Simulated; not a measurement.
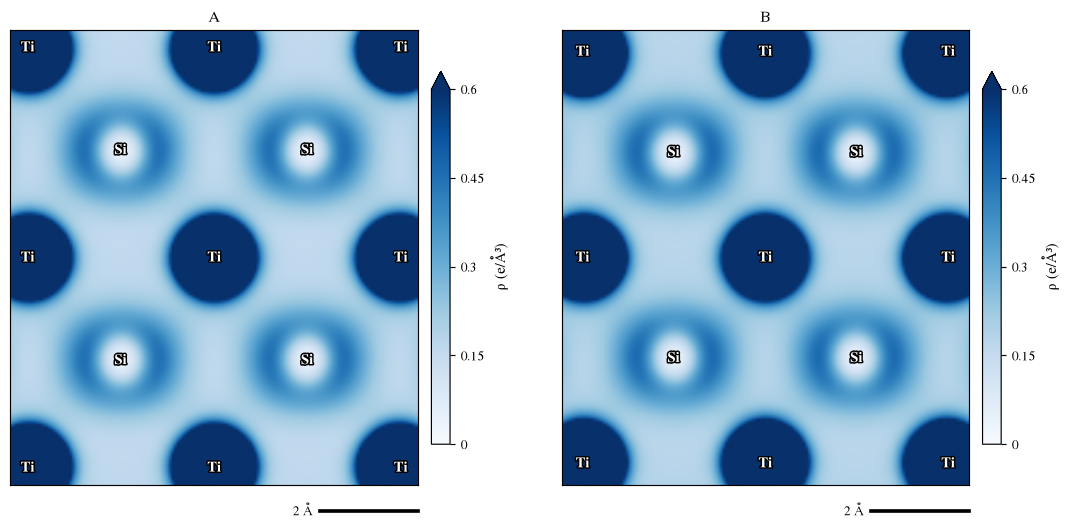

TiSi. The valence charge density (pseudo) of two cells that differ in size, on the (011̄) plane of each (indices in the axes of the calculation cell), at one length scale and on one colour scale: A has 14.7 Å³ an atom and B 13.8.

Level of theory: Kohn-Sham DFT of a periodic cell, LDA, built-in PAW.

What does the compression do to the bonding and the properties?

Answer. From the larger cell to the smaller, one Ti–Si contact goes from 2.82 to 2.77 Å, and the density at its midpoint from 0.23 to 0.25 e/Å³; the pressure goes from −8 to 0.6 GPa.

Wall time of the runs with 2 atoms in the input: LDA single point, 3.1 s; LDA band structure, 5.7 s. They ran on 2 threads of Arm Neoverse V1. This isn't a like-for-like benchmark. The hosts were shared, and the program was a development build.
